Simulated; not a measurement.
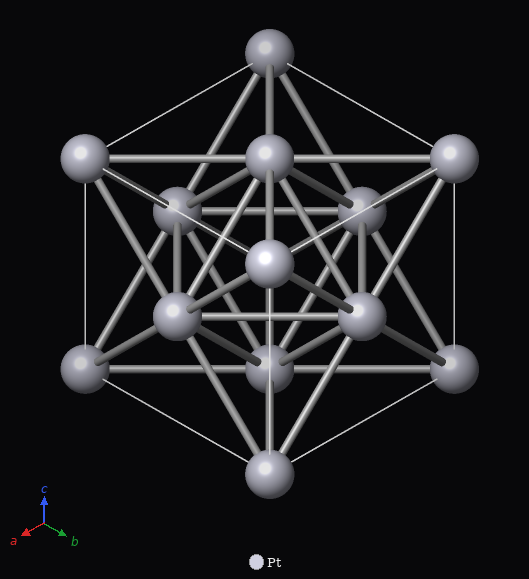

The image is a ball-and-stick drawing of a crystal, viewed along [111]. Lines trace the edges of the drawn cell (a repeat of the simulation cell).

The lattice constants are a = 4.01 Å, b = 3.94 Å, c = 3.96 Å, α = 90.17°, β = 89.19°, γ = 90.69°.

The composition is Pt.

What do the bonds build: molecules, chains, layers or a framework?

Answer. The bonds build a three-dimensional framework.

Name the symmetric structure of which this is a distorted version.

Answer. Strictly the space group is P-1 (No. 2, within 0.01 Å). It is a distorted form of a face-centred cubic structure, space group Fm-3m (No. 225) within 0.25 Å: face-centred cubic (Cu type).

The starting point was a measured structure from the Crystallography Open Database. The cell was then strained or its atoms displaced on purpose. It was run through an electronic-structure code as a DFT input.

Time and hardware: the PBE single point behind this took 28 s (wall time) on one thread of Intel Xeon at 2.5 GHz (Skylake/Cascade Lake), with a peak memory of 0.56 GiB. The host was shared, so the time is rough. The program was a development build.
